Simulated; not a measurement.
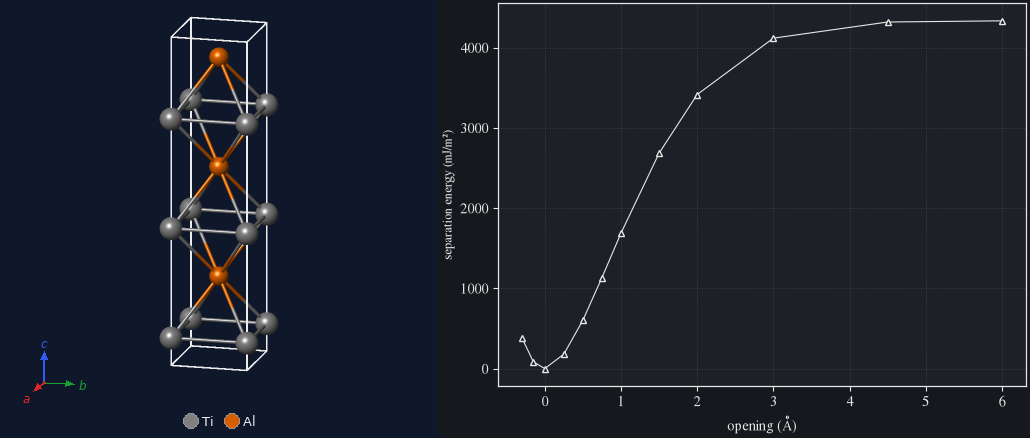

Plotted: separation energy against opening for TiAl, space group P4/mmm (No. 123). The cell is drawn beside the plot.

Starting cell:
```
CELL_PARAMETERS angstrom
-2.82209 0.00000 0.00000
0.00000 -2.82209 0.00000
0.00000 0.00000 12.23030
ATOMIC_POSITIONS crystal
Ti 0.00000 0.00000 0.75000
Ti 0.00000 0.00000 0.08333
Ti 0.00000 0.00000 0.41667
Al 0.50000 0.50000 0.91667
Al 0.50000 0.50000 0.25000
Al 0.50000 0.50000 0.58333
```

Computed with an electronic-structure code: rigid opening of a crystal across a plane by lengthening cell vector c along the normal, one cut a cell, unrelaxed, by plane-wave density functional theory with PAW datasets, free energies less that of the undisturbed cell; scalar-relativistic. Level: PBE, no spin polarisation.

wave cutoff 420 eV; k mesh 21×21×5; occupations Gaussian; smearing width 0.15 eV; k shift (0, 0, 0) (mesh steps); start relaxed; height of the cut 0 (fraction of cell vector c).

From this curve and the settings, what does the calculation give for the traction at the same points?

The traction goes from −28.65 GPa at opening −0.30 Å to 0.03 GPa at 6.00 Å, not monotonically, with a high of 22.14 GPa at 0.75 Å.

| opening (Å) | traction (GPa) |
| --- | --- |
| −0.30 | −28.65 |
| −0.15 | −11.98 |
| 0.00 | 0.09 |
| 0.25 | 13.13 |
| 0.50 | 19.80 |
| 0.75 | 22.14 |
| 1.00 | 21.84 |
| 1.50 | 17.50 |
| 2.00 | 11.72 |
| 3.00 | 3.47 |
| 4.50 | 0.28 |
| 6.00 | 0.03 |

Timing: 12 of the runs behind this (PBE single point; inputs of 6 atoms) needed 21 to 47 s of wall time each (median 30 s), on 2 threads of Arm Neoverse V1. Launch command: `dft run input.yaml --threads 2 --pin off --max-ram 5120MiB --backend cpu --events-out ev --progress --plain --runs-dir out`. The hosts were shared, and the program was a development build.
